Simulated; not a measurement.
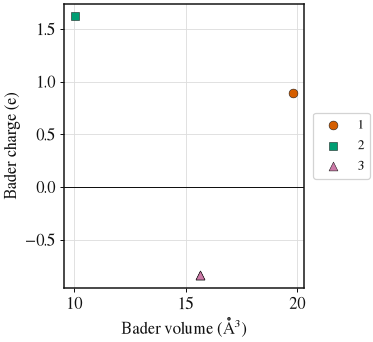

Bader charges of the atoms (positive: electrons lost), against the volumes of their basins.

Structure: KMnF3, space group Pm-3m (No. 221), 5 atoms in the cell.

Method: DFT PBE+U, scalar-relativistic, plane waves, PAW, Ueff = 3.9 eV on Mn d, spin-polarised, 6×6×6 k mesh, 420 eV cutoff.

### Which number is which element?

1 is K; 2 is Mn; 3 is F. The Bader charges are Mn +1.62 e, K +0.89 e and F −0.84 e.

The run may have settled in a state above the lowest, so this need not be the ground state.

Run time: the PBE+U single point behind this (5 atoms in its input) took 25 s of wall time on 2 threads of Arm Neoverse V2, with a peak memory of 0.54 GiB. The host was shared with other jobs. The program was a development build.
